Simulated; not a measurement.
# Two runs on Fe3Co

System: Fe3Co (4 atoms in the cell).
Method of run A: DFT LDA, scalar-relativistic, plane waves, PAW, spin-polarised.

The structure derives from a Materials Project entry. Text and figures count atoms from 1; the logs count them from 0 in places.

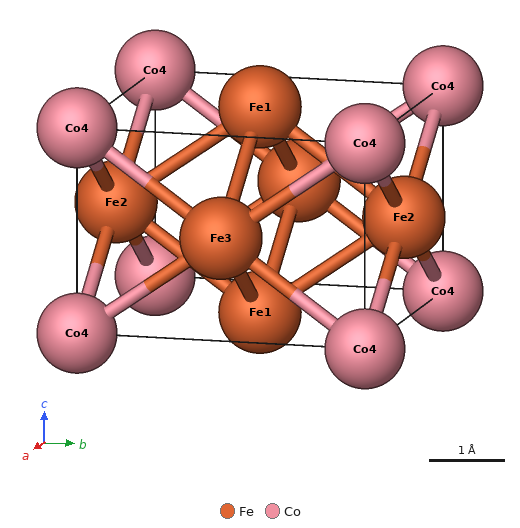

The structure as given in the input (ball-and-stick view of the cell of the calculation, seen slightly off an axis; atoms are numbered from 1 in the order of the input). An atom can appear more than once, as a periodic image. Near neighbours in the periodic cell (some may lie outside the picture): Fe has 8 Fe at 2.46 Å; Fe has 4 Co at 2.46 Å and 4 Fe at 2.46 Å; Co has 8 Fe at 2.46 Å.

### Input, run A
```yaml
crystal:
  lattice:
    - [4.023579445, 0.0, 0.0]
    - [0.0, 4.023579445, 0.0]
    - [0.0, 0.0, 2.82770517]
  atoms:
    - { symbol: Fe, position: [0.5, 0.5, 0.0], spin: 2.6 }
    - { symbol: Fe, position: [0.5, 0.0, 0.5], spin: 2.87 }
    - { symbol: Fe, position: [0.0, 0.5, 0.5], spin: 2.87 }
    - { symbol: Co, position: [0.0, 0.0, 0.0], spin: 1.99 }
basis:
  ecutwfc: 420
kpoints:
  mp_grid: { grid: [10, 10, 14] }
hamiltonian:
  xc: lda
scf:
  occupations: { method: gaussian, width: 0.1 }
output:
  forces: true
  stress: true
  eigenvalues: true
  populations: true
magnetization:
  spin_polarized: true
```

Command:
```bash
dft run input.yaml --threads 1 --pin off --max-ram 2560MiB --backend cpu --events-out ev --progress --plain --runs-dir out
```

Hardware: 1 thread of Intel Xeon @ 2.90GHz (Ice Lake), 192 GiB of memory available, shared host.

### Output, shortened to warnings, some set-up lines, iterations and results (run A)
```
Basis set: ecut = 420 eV, 913 PW (Γ)
Symmetry: 16 space group operations
k-points: 168 of 1400
Initial density: superposition of atomic densities (chi_scale 0.1, normalization cell)
[...]
SCF iter   1: F=—  HF=-18322.432744 eV  |F-HF|=—  |Δ(HF+E_count)|=         —  Δρ=8.21e-2 (↑8.21e-2 ↓7.76e-2)  dr2=5.96e0  dr2_m=4.76e-1  M=8.774 μB ∫|m|=8.865 μB  β_m=0.30  …
SCF iter   2: F=—  HF=-18320.327498 eV  |F-HF|=—  |Δ(HF+E_count)|=    2.11e0  Δρ=3.98e-2 (↑1.60e-2 ↓3.98e-2)  dr2=6.16e-1  dr2_m=1.88e-1  M=9.166 μB ∫|m|=9.319 μB  β_m=0.36  …
SCF iter   3: F=—  HF=-18321.129871 eV  |F-HF|=—  |Δ(HF+E_count)|=   8.02e-1  Δρ=1.68e-2 (↑1.64e-2 ↓1.68e-2)  dr2=2.96e-2  dr2_m=9.70e-2  M=9.251 μB ∫|m|=9.470 μB  β_m=0.60  …
SCF iter   4: F=—  HF=-18322.147758 eV  |F-HF|=—  |Δ(HF+E_count)|=    1.02e0  Δρ=1.45e-2 (↑1.45e-2 ↓1.23e-2)  dr2=1.55e-1  dr2_m=1.76e-2  M=9.178 μB ∫|m|=9.456 μB  β_m=0.70  …
SCF iter   5: F=—  HF=-18322.317358 eV  |F-HF|=—  |Δ(HF+E_count)|=   1.70e-1  Δρ=1.18e-2 (↑1.18e-2 ↓3.60e-3)  dr2=6.67e-2  dr2_m=1.01e-2  M=9.168 μB ∫|m|=9.463 μB  β_m=0.69  …
[... 6 lines ...]
SCF iter  12: F=—  HF=-18322.354753 eV  |F-HF|=—  |Δ(HF+E_count)|=   2.23e-7  Δρ=3.74e-5 (↑3.74e-5 ↓3.37e-5)  dr2=1.30e-6  dr2_m=8.22e-8  M=9.101 μB ∫|m|=9.407 μB  β_m=0.90  …
SCF iter  13: F=—  HF=-18322.354753 eV  |F-HF|=—  |Δ(HF+E_count)|=   2.76e-8  Δρ=1.37e-5 (↑1.14e-5 ↓1.37e-5)  dr2=1.79e-7  dr2_m=1.17e-8  M=9.101 μB ∫|m|=9.407 μB  β_m=0.88  …
SCF iter  14: F=—  HF=-18322.354753 eV  |F-HF|=—  |Δ(HF+E_count)|=   9.66e-9  Δρ=1.61e-6 (↑7.96e-7 ↓1.61e-6)  dr2=1.43e-9  dr2_m=1.15e-10  M=9.101 μB ∫|m|=9.407 μB  β_m=0.94  …
SCF iter  15: F=-18322.354753 eV  HF=-18322.354753 eV  |F-HF|=1.74e-9  |Δ(HF+E_count)|=  2.44e-10  Δρ=1.86e-6 (↑4.48e-7 ↓1.86e-6)  dr2=2.08e-9  dr2_m=2.50e-10  M=9.101 μB …
SCF 1 converged in 15 iterations: F = -18322.354753 eV  dr2 = 2.08e-9
SCF converged after 15 iterations
Magnetization: 9.1011 μB (37.0506 up, 27.9494 down)
Absolute magnetization: 9.4073 μB (∫|ρ↑−ρ↓|, with the PAW one-centre terms)
Spin contamination: 0.1135 ħ² per cell (⟨S²⟩ above its minimum at these occupations)
Per-site moments (μB) at R_I (Å): [(2.3039284756958285, 1.014303615357774), (2.5495697688059176, 1.014303615357774), (2.549569768805919, 1.014303615357774), (1.774212537917525, 1.014303615357774)]
Free energy (F): -18322.354753 eV
Harris-Foulkes:  -18322.354753 eV  (|F-HF|=1.74e-9)
Internal energy: -18322.341984 eV  (E = F + TS)
E sigma→0 (E₀):  -18322.348369 eV
Entropy (-TS):   -0.012768 eV (-3.192 meV/atom)
Fermi energy:    17.930307 eV
--- Per-component energies (eV) ---
  E_band       = -913.294885
  E_kinetic    = 1503.479737
  E_local      = -9154.124399  (includes V_loc(G=0)·N_el)
  E_nonlocal   = 1129.664263
  E_hartree    = 3825.753375
  E_xc         = -507.793151
  E_vxc        = -657.808686  (∫ρ·V_xc dr)
  E_paw        = -5370.397718  (= ΣΔE_a)
  E_vpaw       = -1386.014334  (= ΣTr[D̂ρ^β])
  E_aug_tail   = 0.002286  (compensation charges beyond the density's cutoff)
  E_ewald      = -9750.549235
  E_core_change = 1.622858  (= ΣΔE_core)
  E_smearing   = -0.012768  (= −TS)
  E_closure    = -0.000000  (closes the sum)
  Σ components = -18322.354753   (vs F -18322.354753, Δ=0.00e0)
--- Forces (eV/Å), atoms counted from 1 ---
  atom   1  Fe     0.00000000     0.00000000     0.00000000
  atom   2  Fe     0.00000000    -0.00000000     0.00000000
  atom   3  Fe     0.00000000     0.00000000     0.00000000
  atom   4  Co    -0.00000000     0.00000000     0.00000000
  max |Σ_I F_I| component: 7.57e-29 eV/Å
--- Stress (GPa, compression-positive) ---
      -16.020663       0.000000       0.000000
        0.000000     -16.020663       0.000000
        0.000000       0.000000     -16.059665
  P = ⅓ Tr σ = -16.0337 GPa (-160.337 kbar)
--- Löwdin populations: 4 sites ---
  site symbol       q [e]    m [muB]
     0     Fe     15.8351     2.3643
     1     Fe     15.7690     2.6058
     2     Fe     15.7690     2.6058
     3     Co     16.7424     1.7521
  spilling = 0.013607 (of n_electrons = 65.000000)
```

For run B the input was changed thus:
```diff
-    - { symbol: Fe, position: [0.5, 0.5, 0.0], spin: 2.6 }
-    - { symbol: Fe, position: [0.5, 0.0, 0.5], spin: 2.87 }
-    - { symbol: Fe, position: [0.0, 0.5, 0.5], spin: 2.87 }
+    - { symbol: Fe, position: [0.5, 0.5, 0.0], spin: 2.49 }
+    - { symbol: Fe, position: [0.5, 0.0, 0.5], spin: 2.83 }
+    - { symbol: Fe, position: [0.0, 0.5, 0.5], spin: 2.83 }
-  xc: lda
+  xc: pbesol
```

How does run B compare with run A?

The total energies belong to different methods, so their difference says nothing on which is more stable or more accurate. The net moment of the cell goes from 9.10 to 9.22 μB. The pressure goes from −16.03 to −7.83 GPa. The functional changes from LDA to PBEsol. The number of SCF iterations is the same.

### Output, shortened to warnings, some set-up lines, iterations and results (run B)
```
Basis set: ecut = 420 eV, 913 PW (Γ), exchange–correlation on 54×54×40 points (8 copies of the dense FFT grid, shifted against one another)
Symmetry: 16 space group operations
k-points: 168 of 1400
Initial density: superposition of atomic densities (chi_scale 0.1, normalization cell)
[...]
SCF iter   1: F=—  HF=-18439.724184 eV  |F-HF|=—  |Δ(HF+E_count)|=         —  Δρ=8.60e-2 (↑6.79e-2 ↓8.60e-2)  dr2=5.98e0  dr2_m=3.60e-1  M=8.981 μB ∫|m|=9.109 μB  β_m=0.30  …
SCF iter   2: F=—  HF=-18437.686116 eV  |F-HF|=—  |Δ(HF+E_count)|=    2.04e0  Δρ=4.68e-2 (↑1.29e-2 ↓4.68e-2)  dr2=6.70e-1  dr2_m=2.86e-1  M=9.339 μB ∫|m|=9.550 μB  β_m=0.37  …
SCF iter   3: F=—  HF=-18438.465660 eV  |F-HF|=—  |Δ(HF+E_count)|=   7.80e-1  Δρ=2.04e-2 (↑2.02e-2 ↓2.04e-2)  dr2=3.60e-2  dr2_m=1.51e-1  M=9.389 μB ∫|m|=9.698 μB  β_m=0.62  …
SCF iter   4: F=—  HF=-18439.427023 eV  |F-HF|=—  |Δ(HF+E_count)|=   9.61e-1  Δρ=1.58e-2 (↑1.58e-2 ↓1.24e-2)  dr2=1.60e-1  dr2_m=2.28e-2  M=9.290 μB ∫|m|=9.709 μB  β_m=0.73  …
SCF iter   5: F=—  HF=-18439.563858 eV  |F-HF|=—  |Δ(HF+E_count)|=   1.37e-1  Δρ=1.26e-2 (↑1.26e-2 ↓2.84e-3)  dr2=6.53e-2  dr2_m=1.26e-2  M=9.278 μB ∫|m|=9.729 μB  β_m=0.66  …
[... 6 lines ...]
SCF iter  12: F=—  HF=-18439.579625 eV  |F-HF|=—  |Δ(HF+E_count)|=   3.80e-7  Δρ=2.78e-5 (↑2.78e-5 ↓1.89e-5)  dr2=5.90e-7  dr2_m=3.77e-8  M=9.221 μB ∫|m|=9.694 μB  β_m=0.94  …
SCF iter  13: F=—  HF=-18439.579625 eV  |F-HF|=—  |Δ(HF+E_count)|=   2.35e-8  Δρ=1.57e-5 (↑1.01e-5 ↓1.57e-5)  dr2=1.88e-7  dr2_m=1.38e-8  M=9.221 μB ∫|m|=9.694 μB  β_m=0.96  …
SCF iter  14: F=—  HF=-18439.579625 eV  |F-HF|=—  |Δ(HF+E_count)|=   2.70e-9  Δρ=1.63e-6 (↑7.56e-7 ↓1.63e-6)  dr2=9.53e-10  dr2_m=4.02e-10  M=9.221 μB ∫|m|=9.694 μB  β_m=0.95 …
SCF iter  15: F=-18439.579625 eV  HF=-18439.579625 eV  |F-HF|=5.64e-10  |Δ(HF+E_count)|=  4.73e-11  Δρ=9.31e-7 (↑7.15e-7 ↓9.31e-7)  dr2=6.97e-10  dr2_m=1.04e-10  M=9.221 μB …
SCF 1 converged in 15 iterations: F = -18439.579625 eV  dr2 = 6.97e-10
SCF converged after 15 iterations
Magnetization: 9.2208 μB (37.1104 up, 27.8896 down)
Absolute magnetization: 9.6953 μB (∫|ρ↑−ρ↓|, with the PAW one-centre terms)
Spin contamination: 0.1564 ħ² per cell (⟨S²⟩ above its minimum at these occupations)
Per-site moments (μB) at R_I (Å): [(2.3668188750657664, 1.014303615357774), (2.6098638581374605, 1.014303615357774), (2.6098638581374622, 1.014303615357774), (1.808997540696797, 1.014303615357774)]
Free energy (F): -18439.579625 eV
Harris-Foulkes:  -18439.579625 eV  (|F-HF|=5.64e-10)
Internal energy: -18439.567681 eV  (E = F + TS)
E sigma→0 (E₀):  -18439.573653 eV
Entropy (-TS):   -0.011944 eV (-2.986 meV/atom)
Fermi energy:    18.170097 eV
--- Per-component energies (eV) ---
  E_band       = -907.802969
  E_kinetic    = 1502.024364
  E_local      = -9136.464921  (includes V_loc(G=0)·N_el)
  E_nonlocal   = 1118.095269
  E_hartree    = 3823.281941
  E_xc         = -507.962567
  E_vxc        = -657.268343  (∫ρ·V_xc dr)
  E_paw        = -5488.720888  (= ΣΔE_a)
  E_vpaw       = -1380.757518  (= ΣTr[D̂ρ^β])
  E_aug_tail   = 0.002332  (compensation charges beyond the density's cutoff)
  E_ewald      = -9750.549235
  E_core_change = 0.726024  (= ΣΔE_core)
  E_smearing   = -0.011944  (= −TS)
  E_closure    = -0.000000  (closes the sum)
  Σ components = -18439.579625   (vs F -18439.579625, Δ=0.00e0)
--- Forces (eV/Å), atoms counted from 1 ---
  atom   1  Fe     0.00000000     0.00000000     0.00000000
  atom   2  Fe     0.00000000    -0.00000000     0.00000000
  atom   3  Fe     0.00000000    -0.00000000     0.00000000
  atom   4  Co    -0.00000000     0.00000000     0.00000000
  max |Σ_I F_I| component: 1.64e-28 eV/Å
--- Stress (GPa, compression-positive) ---
       -7.838807       0.000000       0.000000
        0.000000      -7.838807       0.000000
        0.000000       0.000000      -7.812155
  P = ⅓ Tr σ = -7.8299 GPa (-78.299 kbar)
--- Löwdin populations: 4 sites ---
  site symbol       q [e]    m [muB]
     0     Fe     15.8247     2.4202
     1     Fe     15.7555     2.6577
     2     Fe     15.7555     2.6577
     3     Co     16.7317     1.7791
  spilling = 0.014349 (of n_electrons = 65.000000)
```

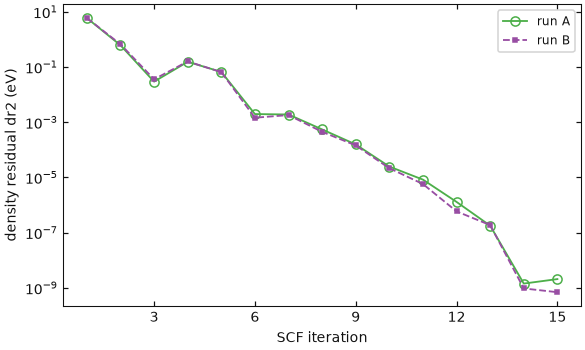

Convergence of the two runs: density residual dr2 against the SCF iteration. Run A takes 15 iterations in all, and run B takes 15.

### The two runs side by side

| quantity | run A | run B |
| --- | --- | --- |
| outcome | converged | converged |
| free energy per atom (eV) | −4580.5887 | −4609.8949 |
| energy per atom, smearing taken to zero (eV) | −4580.5871 | −4609.8934 |
| gap on the mesh (eV) | 0.00 | 0.00 |
| net moment of the cell (μB) | 9.10 | 9.22 |
| absolute moment of the cell (μB) | 9.41 | 9.70 |
| pressure (GPa) | −16.03 | −7.83 |
| largest force (eV/Å) | 0.000 | 0.000 |
| SCF iterations | 15 | 15 |
| irreducible k-points | 168 | 168 |
| plane waves at Γ | 913 | 913 |
| wall time (shared host) | 67 s | 88 s |

For run A: The cell is under a tension of 16.0 GPa at this level, so it is not at its equilibrium volume. For run B: The cell is under a tension of 7.8 GPa at this level, so it is not at its equilibrium volume.
